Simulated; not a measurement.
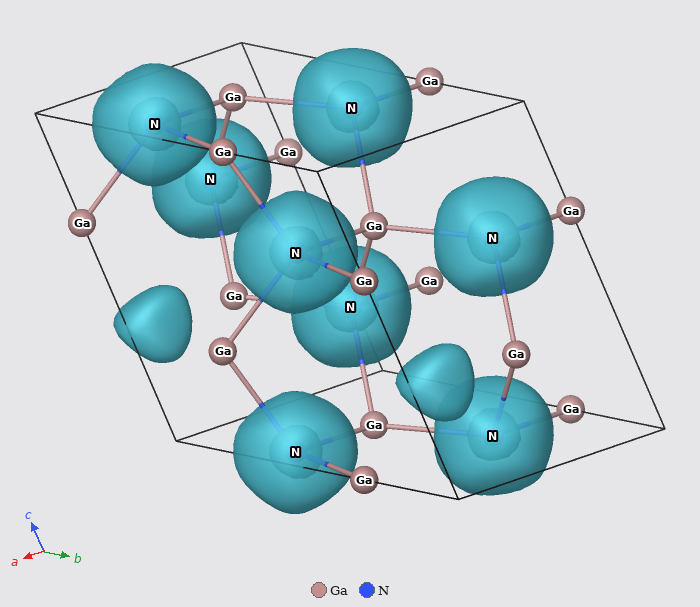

The picture shows: Ga6N5 (cell charge +1, with a compensating background) (distorted or defective cell). Isosurface of the ELF at 0.65 (cyan), seen at an oblique angle. Core shells and regions of very low density are left out. Sticks mark near contacts.

Level of theory: DFT PBE, scalar-relativistic, plane waves, PAW.

Question: What do the ELF domains correspond to?

Answer: The surface consists of five regions wrapped around N (the valence shell of each) and one pocket between the atoms, centred on no nucleus (multi-centre or interstitial), counted in one cell of 11 atoms. Regions shared between cells count once.

Values along some short contacts:
Ga–N (1.94 Å): the ELF peaks at about 0.85 in the valence shell of N, 0.7 Å from its nucleus, and is about 0.50 at the midpoint.

Question: Does the calculation make it a metal, or give it a gap?

Answer: It is gapped, with a Kohn–Sham gap of 2.0 eV on the k-point mesh (the band edges may lie off the mesh, which would make the gap smaller).

Cost: the PBE relaxation behind this (11 atoms in its input) needed 11 s on 4 threads of Intel Xeon at 2.7 GHz, with a peak memory of 0.53 GiB. Command: `dft run input.yaml --threads 4 --pin off --max-ram 10240MiB --backend cpu --events-out ev --progress --plain --runs-dir out`. The host was shared, so the time is rough. The program was a development build.
